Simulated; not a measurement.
## Run report: TiPt3, geometry relaxation (part 3 of 3)

The same run, continued: TiPt3 (slab, 24 atoms in the cell); DFT PBEsol, scalar-relativistic, plane waves, PAW, no spin polarisation; cutoff 420 eV, 9×9×1 k-mesh, Gaussian smearing of 0.1 eV. The structure derives from an entry of the Crystallography Open Database.

Geometry of the input (Å; fractional positions):
```
5.5145  0.0000  0.0000
-2.7573  4.7757  0.0000
0.0000  0.0000  26.2565
Ti 0.6667  0.3333  0.2856
Pt 0.1667  0.8333  0.2856
Pt 0.1667  0.3333  0.2856
Pt 0.6667  0.8333  0.2856
Ti 0.3333  0.6667  0.3714
Pt 0.8333  0.1667  0.3714
Pt 0.8333  0.6667  0.3714
Pt 0.3333  0.1667  0.3714
Ti 0.0000  0.0000  0.4571
Pt 0.5000  0.5000  0.4571
Pt 0.5000  0.0000  0.4571
Pt 0.0000  0.5000  0.4571
Ti 0.6667  0.3333  0.5429
Pt 0.1667  0.8333  0.5429
Pt 0.1667  0.3333  0.5429
Pt 0.6667  0.8333  0.5429
Ti 0.3333  0.6667  0.6286
Pt 0.8333  0.1667  0.6286
Pt 0.8333  0.6667  0.6286
Pt 0.3333  0.1667  0.6286
Ti 0.0000  0.0000  0.7144
Pt 0.5000  0.5000  0.7144
Pt 0.5000  0.0000  0.7144
Pt 0.0000  0.5000  0.7144
```

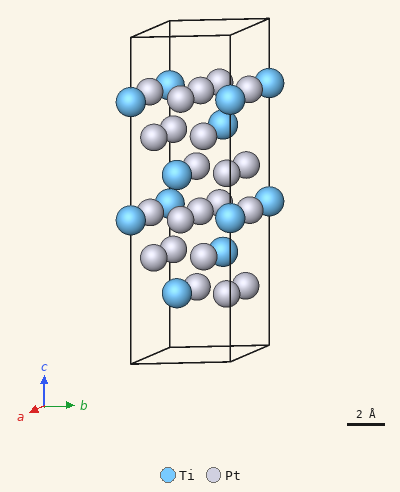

**Figure 1.** The geometry at step 3 of the log (spheres-only view of the cell of the calculation, with the vacuum cut short, seen slightly off an axis).

### Output, continued
```
  k-point 11: bands = ["-90.0601", "-90.0556", "-90.0556", "-90.0473", "-90.0440", "-90.0440", "-90.0155", "-90.0155", "-90.0138", "-90.0138", "-90.0061", "-90.0060", "-89.5608", "-89.5608", "-89.5554", "-89.5554", "-89.5486", "-89.5486", "-48.8635", "-48.8634", "-48.7790", "-48.7789", "-48.7610", "-48.7610", "-44.3876", "-44.3725", "-44.3725", "-44.3407", "-44.3407", "-44.3193", "-44.3131", "-44.3131", "-44.3021", "-44.3021", "-44.3006", "-44.2785", "-44.2785", "-44.2660", "-44.2523", "-44.2523",
      "-44.2477", "-44.2333", "-44.2115", "-44.2115", "-44.2094", "-44.1768", "-44.1606", "-44.1606", "-44.1578", "-44.1536", "-44.1536", "-44.1301", "-44.1301", "-44.1291", "-44.1113", "-44.1113", "-44.0962", "-44.0849", "-44.0849", "-44.0702", "-43.8774", "-43.8773", "-43.8505", "-43.8505", "-43.8386", "-43.8386", "-43.7506", "-43.7506", "-43.7416", "-43.7416", "-43.6825", "-43.6825", "-43.6171", "-43.6171", "-43.6021", "-43.6021", "-43.5869", "-43.5869", "-25.2164", "-25.2145",
      "-25.2145", "-25.2084", "-25.2084", "-25.2051", "-25.2000", "-25.2000", "-25.1578", "-25.1578", "-25.1563", "-25.1563", "-25.0677", "-25.0676", "-25.0349", "-25.0349", "-25.0342", "-25.0342", "1.3345", "1.3690", "1.3690", "1.7474", "1.7474", "2.3921", "2.6145", "2.7284", "2.7284", "3.0096", "3.1329", "3.1475", "3.1475", "3.2251", "3.2251", "3.2812", "3.3504", "3.3504", "3.3746", "3.3746", "3.4518", "3.5497", "3.5602", "3.5602",
      "3.6447", "3.6447", "3.6472", "3.8556", "3.8747", "3.8747", "3.8876", "3.9168", "3.9168", "3.9972", "4.0967", "4.0967", "4.0995", "4.2015", "4.2015", "4.2718", "4.3202", "4.3202", "4.3833", "4.3833", "4.4711", "4.5648", "4.5648", "4.7973", "4.8752", "4.8752", "4.9634", "5.0420", "5.0420", "5.0878", "5.3112", "5.3224", "5.3224", "5.3828", "5.4279", "5.4279", "5.5270", "5.5270", "5.6492", "5.7474",
      "5.8191", "5.8191", "5.8410", "5.9734", "5.9734", "6.0799", "6.1515", "6.1515", "6.2969", "6.3317", "6.3317", "6.4044", "6.4044", "6.4265", "6.4786", "6.4883", "6.4883", "6.5686", "6.5857", "6.5857", "6.7205", "6.8606", "6.8606", "6.8946", "6.9650", "6.9650", "6.9851", "7.3935", "7.3935", "7.7370", "7.7370", "7.7845", "7.9438", "8.0387", "8.0387", "8.2078", "8.2078", "8.3161", "8.4852", "9.0215",
      "9.0215", "9.3872", "9.4493", "9.4493", "9.5151", "9.5918", "9.5918", "9.6265", "9.6265", "9.6409", "9.6491", "9.6491", "9.7513", "9.7513", "9.7518", "9.8344", "9.8371", "9.9745", "9.9745", "9.9995", "9.9995", "10.1309", "10.2109", "10.3970", "10.3970", "10.4705", "10.4705", "10.5400", "11.3606", "11.3606", "12.0164", "12.8842", "12.8842", "12.9666", "13.9521", "14.0869", "14.0869", "14.3745"]
--- Relaxed structure (5 steps of the walk, 5 accepted, 0 SCFs on fresh bases) ---
  F+E_penalty+E_count = -237766.83607428 eV   max|allowed force component| = 6.334e-3 eV/Å
  atoms:
    - { symbol: Ti, position: [0.6666666666666669, 0.3333333333333334, 0.2902064889818011] }
    - { symbol: Pt, position: [0.16995942154858457, 0.8300405784514155, 0.2855943747567774] }
    - { symbol: Pt, position: [0.1699594215485846, 0.33991884309716913, 0.2855943747567774] }
    - { symbol: Pt, position: [0.6600811569028311, 0.8300405784514157, 0.2855943747567774] }
    - { symbol: Ti, position: [0.3333333333333334, 0.6666666666666669, 0.36388651812140643] }
    - { symbol: Pt, position: [0.8339869061138268, 0.16601309388617344, 0.3721962212457175] }
    - { symbol: Pt, position: [0.8339869061138268, 0.6679738122276534, 0.3721962212457175] }
    - { symbol: Pt, position: [0.3320261877723468, 0.16601309388617347, 0.3721962212457175] }
    - { symbol: Ti, position: [-7.828675427662556e-19, 4.4931858054617105e-20, 0.4590722960437607] }
    - { symbol: Pt, position: [0.5001139974660995, 0.49988600253390075, 0.4574264459938934] }
    - { symbol: Pt, position: [0.5001139974660994, 0.00022799493219885633, 0.4574264459938934] }
    - { symbol: Pt, position: [-0.00022799493219879952, 0.49988600253390075, 0.4574264459938934] }
    - { symbol: Ti, position: [0.6666666666666669, 0.3333333333333334, 0.5409276969261771] }
    - { symbol: Pt, position: [0.16655266157444099, 0.8334473384255593, 0.5425735498693338] }
    - { symbol: Pt, position: [0.16655266157444093, 0.33310532314888186, 0.5425735498693338] }
    - { symbol: Pt, position: [0.6668946768511184, 0.8334473384255592, 0.5425735498693338] }
    - { symbol: Ti, position: [0.3333333333333334, 0.6666666666666669, 0.6361134845196988] }
    - { symbol: Pt, position: [0.8326797829903662, 0.16732021700963398, 0.6278037861290958] }
    - { symbol: Pt, position: [0.8326797829903663, 0.6653595659807323, 0.6278037861290958] }
    - { symbol: Pt, position: [0.3346404340192679, 0.16732021700963395, 0.6278037861290958] }
    - { symbol: Ti, position: [1.5099247220530288e-18, 4.4931858047686737e-20, 0.7097935222924638] }
    - { symbol: Pt, position: [0.4967072406228027, 0.5032927593771975, 0.7144056197100799] }
    - { symbol: Pt, position: [0.4967072406228027, -0.006585518754394717, 0.7144056197100799] }
    - { symbol: Pt, position: [0.006585518754394781, 0.5032927593771974, 0.7144056197100799] }
```

### Trajectory as extended XYZ (Å, eV, eV/Å), 5 frames, from step=1 to step=5
```
24
Lattice="5.5145 0.0000 0.0000 -2.7573 4.7757 0.0000 0.0000 0.0000 26.2565" Properties=species:S:1:pos:R:3:forces:R:3 step=1 energy=-237766.37199
Ti    2.7573    1.5919    7.5000    0.0000   0.0000   0.5041
Pt   -1.3786    3.9798    7.5000    0.7726  -0.4460   0.2277
Pt    0.0000    1.5919    7.5000    0.0000   0.8921   0.2277
Pt    1.3786    3.9798    7.5000   -0.7726  -0.4460   0.2277
Ti    0.0000    3.1838    9.7513    0.0000   0.0000  -1.4391
Pt    4.1359    0.7960    9.7513    0.0285  -0.0165   0.0310
Pt    2.7573    3.1838    9.7513    0.0000   0.0330   0.0310
Pt    1.3786    0.7960    9.7513   -0.0285  -0.0165   0.0310
Ti    0.0000    0.0000   12.0026    0.0000   0.0000  -0.0363
Pt    1.3786    2.3879   12.0026    0.0937  -0.0541   0.1260
Pt    2.7573    0.0000   12.0026    0.0000   0.1082   0.1260
Pt   -1.3786    2.3879   12.0026   -0.0937  -0.0541   0.1260
Ti    2.7573    1.5919   14.2539    0.0000   0.0000   0.0363
Pt   -1.3786    3.9798   14.2539   -0.0937   0.0541  -0.1260
Pt    0.0000    1.5919   14.2539    0.0000  -0.1082  -0.1260
Pt    1.3786    3.9798   14.2539    0.0937   0.0541  -0.1260
Ti    0.0000    3.1838   16.5052    0.0000   0.0000   1.4391
Pt    4.1359    0.7960   16.5052   -0.0286   0.0165  -0.0310
Pt    2.7573    3.1838   16.5052    0.0000  -0.0330  -0.0310
Pt    1.3786    0.7960   16.5052    0.0286   0.0165  -0.0310
Ti    0.0000    0.0000   18.7565    0.0000   0.0000  -0.5041
Pt    1.3786    2.3879   18.7565   -0.7726   0.4460  -0.2277
Pt    2.7573    0.0000   18.7565    0.0000  -0.8921  -0.2277
Pt   -1.3786    2.3879   18.7565    0.7726   0.4460  -0.2277
24
Lattice="5.5145 0.0000 0.0000 -2.7573 4.7757 0.0000 0.0000 0.0000 26.2565" Properties=species:S:1:pos:R:3:forces:R:3 step=2 energy=-237766.69971
Ti    2.7573    1.5919    7.6562    0.0000   0.0000  -0.1931
Pt   -1.3191    3.9454    7.5513   -0.6843   0.3951  -0.2122
Pt    0.0000    1.6606    7.5513    0.0000  -0.7901  -0.2122
Pt    1.3191    3.9454    7.5513    0.6843   0.3951  -0.2122
Ti    0.0000    3.1838    9.6125    0.0000   0.0000   0.1639
Pt    4.1440    0.7913    9.7867   -0.0501   0.0289  -0.0335
Pt    2.7573    3.1931    9.7867    0.0000  -0.0579  -0.0335
Pt    1.3705    0.7913    9.7867    0.0501   0.0289  -0.0335
Ti    0.0000    0.0000   12.0150    0.0000   0.0000   0.3867
Pt    1.3775    2.3885   12.0060    0.0351  -0.0203   0.2301
Pt    2.7573   -0.0013   12.0060    0.0000   0.0405   0.2301
Pt   -1.3775    2.3885   12.0060   -0.0351  -0.0203   0.2301
Ti    2.7573    1.5919   14.2415    0.0000   0.0000  -0.3868
Pt   -1.3775    3.9791   14.2505   -0.0350   0.0202  -0.2300
Pt    0.0000    1.5932   14.2505    0.0000  -0.0405  -0.2300
Pt    1.3775    3.9791   14.2505    0.0350   0.0202  -0.2300
Ti    0.0000    3.1838   16.6440    0.0000   0.0000  -0.1638
Pt    4.1278    0.8006   16.4698    0.0501  -0.0289   0.0334
Pt    2.7573    3.1745   16.4698    0.0000   0.0578   0.0334
Pt    1.3867    0.8006   16.4698   -0.0501  -0.0289   0.0334
Ti    0.0000    0.0000   18.6002    0.0000   0.0000   0.1932
Pt    1.3191    2.4222   18.7052    0.6842  -0.3950   0.2121
Pt    2.7573   -0.0687   18.7052    0.0000   0.7901   0.2121
Pt   -1.3191    2.4222   18.7052   -0.6842  -0.3950   0.2121
24
Lattice="5.5145 0.0000 0.0000 -2.7573 4.7757 0.0000 0.0000 0.0000 26.2565" Properties=species:S:1:pos:R:3:forces:R:3 step=3 energy=-237766.82993
Ti    2.7573    1.5919    7.6051    0.0000   0.0000   0.0436
Pt   -1.3461    3.9610    7.4948   -0.0819   0.0473   0.0180
Pt    0.0000    1.6294    7.4948    0.0000  -0.0945   0.0180
Pt    1.3461    3.9610    7.4948    0.0819   0.0473   0.0180
Ti    0.0000    3.1838    9.5667    0.0000   0.0000  -0.0730
Pt    4.1418    0.7925    9.7637   -0.0354   0.0205   0.0407
Pt    2.7573    3.1906    9.7637    0.0000  -0.0409   0.0407
Pt    1.3727    0.7925    9.7637    0.0354   0.0205   0.0407
Ti    0.0000    0.0000   12.0370    0.0000   0.0000   0.0927
Pt    1.3797    2.3873   12.0097    0.0176  -0.0102  -0.0162
Pt    2.7573    0.0012   12.0097    0.0000   0.0204  -0.0162
Pt   -1.3797    2.3873   12.0097   -0.0176  -0.0102  -0.0162
Ti    2.7573    1.5919   14.2195    0.0000   0.0000  -0.0927
Pt   -1.3797    3.9804   14.2468   -0.0177   0.0102   0.0161
Pt    0.0000    1.5907   14.2468    0.0000  -0.0204   0.0161
Pt    1.3797    3.9804   14.2468    0.0177   0.0102   0.0161
Ti    0.0000    3.1838   16.6898    0.0000   0.0000   0.0730
Pt    4.1300    0.7994   16.4928    0.0355  -0.0205  -0.0406
Pt    2.7573    3.1770   16.4928    0.0000   0.0410  -0.0406
Pt    1.3845    0.7994   16.4928   -0.0355  -0.0205  -0.0406
Ti    0.0000    0.0000   18.6513    0.0000   0.0000  -0.0437
Pt    1.3461    2.4066   18.7617    0.0819  -0.0473  -0.0180
Pt    2.7573   -0.0375   18.7617    0.0000   0.0946  -0.0180
Pt   -1.3461    2.4066   18.7617   -0.0819  -0.0473  -0.0180
24
Lattice="5.5145 0.0000 0.0000 -2.7573 4.7757 0.0000 0.0000 0.0000 26.2565" Properties=species:S:1:pos:R:3:forces:R:3 step=4 energy=-237766.83560
Ti    2.7573    1.5919    7.6228    0.0000   0.0000  -0.0038
Pt   -1.3519    3.9643    7.5028    0.0194  -0.0112   0.0044
Pt    0.0000    1.6228    7.5028    0.0000   0.0224   0.0044
Pt    1.3519    3.9643    7.5028   -0.0194  -0.0112   0.0044
Ti    0.0000    3.1838    9.5626    0.0000   0.0000  -0.0448
Pt    4.1412    0.7929    9.7757    0.0052  -0.0030  -0.0131
Pt    2.7573    3.1899    9.7757    0.0000   0.0060  -0.0131
Pt    1.3734    0.7929    9.7757   -0.0052  -0.0030  -0.0131
Ti    0.0000    0.0000   12.0544    0.0000   0.0000  -0.0063
Pt    1.3794    2.3874   12.0111   -0.0014   0.0008  -0.0013
Pt    2.7573    0.0009   12.0111    0.0000  -0.0016  -0.0013
Pt   -1.3794    2.3874   12.0111    0.0014   0.0008  -0.0013
Ti    2.7573    1.5919   14.2020    0.0000   0.0000   0.0064
Pt   -1.3794    3.9802   14.2453    0.0014  -0.0008   0.0013
Pt    0.0000    1.5910   14.2453    0.0000   0.0016   0.0013
Pt    1.3794    3.9802   14.2453   -0.0014  -0.0008   0.0013
Ti    0.0000    3.1838   16.6938    0.0000   0.0000   0.0448
Pt    4.1306    0.7990   16.4808   -0.0052   0.0030   0.0130
Pt    2.7573    3.1777   16.4808    0.0000  -0.0060   0.0130
Pt    1.3839    0.7990   16.4808    0.0052   0.0030   0.0130
Ti    0.0000    0.0000   18.6337    0.0000   0.0000   0.0038
Pt    1.3519    2.4033   18.7537   -0.0194   0.0112  -0.0044
Pt    2.7573   -0.0309   18.7537    0.0000  -0.0224  -0.0044
Pt   -1.3519    2.4033   18.7537    0.0194   0.0112  -0.0044
24
Lattice="5.5145 0.0000 0.0000 -2.7573 4.7757 0.0000 0.0000 0.0000 26.2565" Properties=species:S:1:pos:R:3:forces:R:3 step=5 energy=-237766.83607
Ti    2.7573    1.5919    7.6198    0.0000   0.0000   0.0029
Pt   -1.3514    3.9640    7.4987   -0.0001   0.0000  -0.0027
Pt    0.0000    1.6234    7.4987    0.0000  -0.0001  -0.0027
Pt    1.3514    3.9640    7.4987    0.0001   0.0000  -0.0027
Ti    0.0000    3.1838    9.5544    0.0000   0.0000   0.0063
Pt    4.1413    0.7928    9.7726   -0.0018   0.0011   0.0007
Pt    2.7573    3.1901    9.7726    0.0000  -0.0021   0.0007
Pt    1.3732    0.7928    9.7726    0.0018   0.0011   0.0007
Ti    0.0000    0.0000   12.0536    0.0000   0.0000   0.0029
Pt    1.3796    2.3873   12.0104   -0.0029   0.0017  -0.0047
Pt    2.7573    0.0011   12.0104    0.0000  -0.0034  -0.0047
Pt   -1.3796    2.3873   12.0104    0.0029   0.0017  -0.0047
Ti    2.7573    1.5919   14.2028    0.0000   0.0000  -0.0029
Pt   -1.3796    3.9803   14.2461    0.0029  -0.0017   0.0047
Pt    0.0000    1.5908   14.2461    0.0000   0.0034   0.0047
Pt    1.3796    3.9803   14.2461   -0.0029  -0.0017   0.0047
Ti    0.0000    3.1838   16.7021    0.0000   0.0000  -0.0063
Pt    4.1305    0.7991   16.4839    0.0018  -0.0011  -0.0007
Pt    2.7573    3.1776   16.4839    0.0000   0.0021  -0.0007
Pt    1.3840    0.7991   16.4839   -0.0018  -0.0011  -0.0007
Ti    0.0000    0.0000   18.6367    0.0000   0.0000  -0.0030
Pt    1.3514    2.4036   18.7578    0.0001   0.0000   0.0027
Pt    2.7573   -0.0315   18.7578    0.0000   0.0001   0.0027
Pt   -1.3514    2.4036   18.7578   -0.0001   0.0000   0.0027
```

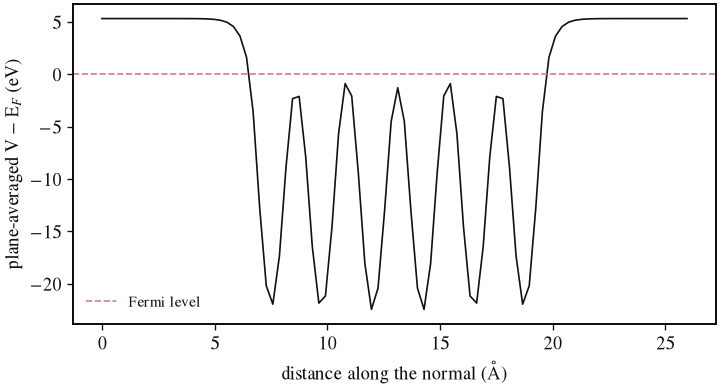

**Figure 2.** Plane average of the electrostatic potential energy of an electron across the cell, from the Fermi level. The vacuum level lies 5.32 eV above the Fermi level.

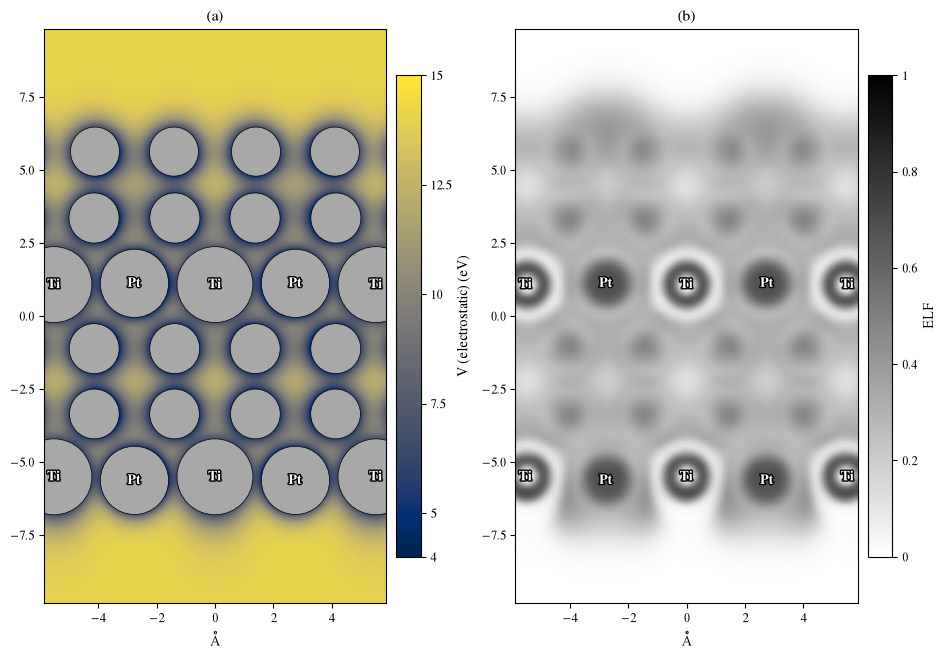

**Figure 3.** (a) electrostatic potential energy of an electron; (b) ELF on the (010) plane of the calculation cell, a cut from vacuum to vacuum. Grey discs, where drawn, cover atomic cores. Ti–Pt (2.76 Å): the ELF is about 0.30 at the midpoint (no shared electron pair). The strong features right at Ti and Pt lie inside the PAW spheres (semicore, d or f shells) and say nothing about bonding. In a PAW calculation such maps are meaningful between the atoms, not at the nuclei.

### Results in brief

```json
{"quantity": "outcome", "value": "converged"}
{"quantity": "electrons treated", "value": "396"}
{"quantity": "free energy", "value": "−237766.8361 eV"}
{"quantity": "work function, top face", "value": "5.32 eV"}
{"quantity": "work function, bottom face", "value": "5.32 eV"}
{"quantity": "Fermi energy", "value": "8.777 eV"}
{"quantity": "gap on the k-point mesh", "value": "none (metallic)"}
{"quantity": "final volume", "value": "691.48 Å³"}
{"quantity": "work function (upper face)", "value": "5.32 eV"}
{"quantity": "largest force (length of the vector) at the end", "value": "0.006 eV/Å"}
{"quantity": "hardware", "value": "4 threads of AMD EPYC (Zen 3), 189 GiB of memory available, shared host"}
{"quantity": "wall time", "value": "16 min (CPU time 61 min)"}
{"quantity": "peak memory", "value": "3.9 GiB"}
```

### Remarks

Warnings of the run: the exchange-correlation potential is rough where the density is thin. Spin–orbit coupling is left out, which matters for Pt.
